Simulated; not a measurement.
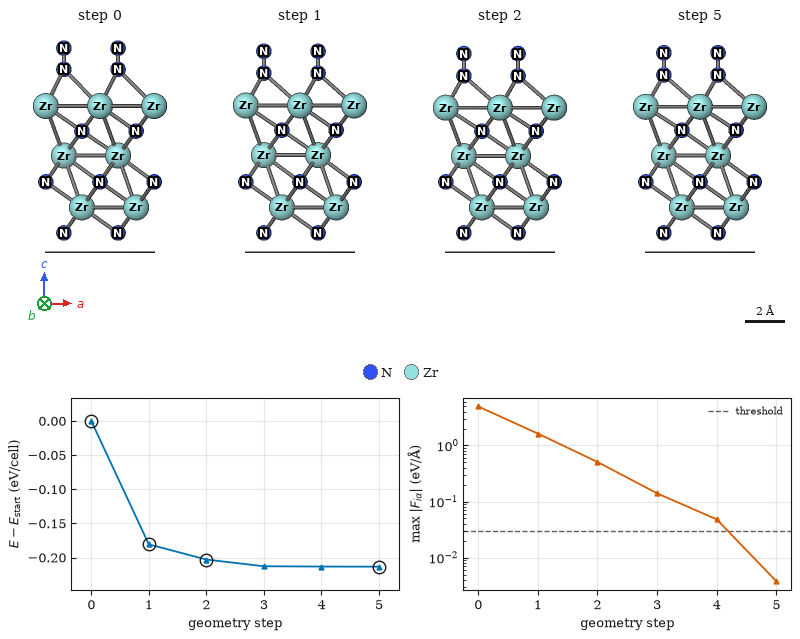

Frames of a constrained relaxation of a slab of composition Zr$_{3}$N$_{5}$ (cut from the Fm-3m phase), marked on the history of the run. A ball-and-stick model of the 2 × 2 repeat of the cell, outlined in the plane, without the vacuum, seen along the b axis.

Case: N2 put at a hollow Zr-Zr-Zr site. The slab is the (1 1 1) face of ZrN with N2 on it. 3 atoms are held fixed.

These are results of DFT r2SCAN, scalar-relativistic, plane waves, PAW, not measurements.

Input
```yaml
crystal:
  lattice:
    - [3.2429610867, 0.0, 0.0]
    - [-1.6214805434, 2.8084866846, 0.0]
    - [0.0, 0.0, 26.7196665985]
  atoms:
    - { symbol: "N", position: [0.3333333333, 0.6666666667, 0.3181177418] }
    - { symbol: Zr, position: [0.6666666667, 0.3333333333, 0.3676667627] }
    - { symbol: "N", position: [0.0, 0.0, 0.4172157836] }
    - { symbol: Zr, position: [0.3333333333, 0.6666666667, 0.4683780797] }
    - { symbol: "N", position: [0.6666666667, 0.3333333333, 0.5158020359] }
    - { symbol: Zr, position: [0.0, 0.0, 0.564523001] }
    - { symbol: "N", position: [0.3333333333, 0.6666666667, 0.6356316727] }
    - { symbol: "N", position: [0.3333333333, 0.6666666667, 0.6767998511] }
basis:
  ecutwfc: 500
kpoints:
  mp_grid: { grid: [9, 9, 1] }
hamiltonian:
  xc: r2scan
scf:
  occupations: { method: gaussian, width: 0.1 }
output:
  forces: true
  eigenvalues: true
  write_density: true
  write_potential: true
  elf: true
  volumetric_format: npy
relax:
  adjacent_minimum: "off"
  f_tol: 0.03
  max_steps: 70
  constraints: [{ sites: [0, 1, 2] }]
efield:
  axis: 3
  dipole_correction: true
  ramp_width: 0.04
```

Command:
```bash
dft run input.yaml --threads 2 --pin off --max-ram 5120MiB --backend cpu --events-out ev --progress --plain --runs-dir out
```

> What happens along the run?

The largest move is that of N7, 0.29 Å along the normal (−c). Largest moves by element: N 0.29 Å, Zr 0.04 Å. The cell doesn't change. Some distances before and after: Zr6–N7 2.668 → 2.496 Å, N7–N8 1.100 → 1.152 Å, N5–Zr6 2.280 → 2.232 Å, Zr4–Zr6 3.179 → 3.150 Å. Among the angles between lasting bonds that change: Zr6–N7–Zr6 74.9° → 81.0°, Zr6–N7–N8 135.4° → 131.4°, Zr6–N5–Zr6 90.6° → 93.2°. The energy falls by 0.213 eV per cell of the calculation in 5 geometry steps. The largest force component left free by the constraints goes from 5 to 0.0038 eV/Å. The run took 86 s on 2 threads of Arm Neoverse V2 (shared host), peak memory 0.97 GiB. From step 0 to 1: N7 moves most (0.19 Å), energy −0.181 eV per cell of the calculation. From step 1 to 2: N7 moves most (0.14 Å), energy −22.2 meV per cell of the calculation. From step 2 to 5: N5 moves most (0.05 Å), energy −10.4 meV per cell of the calculation.

Limits of the set-up: the cell has an odd number of electrons but was run without spin polarisation; the periodic images lie only 3.2 Å apart, so the values are limited by the cell's size.
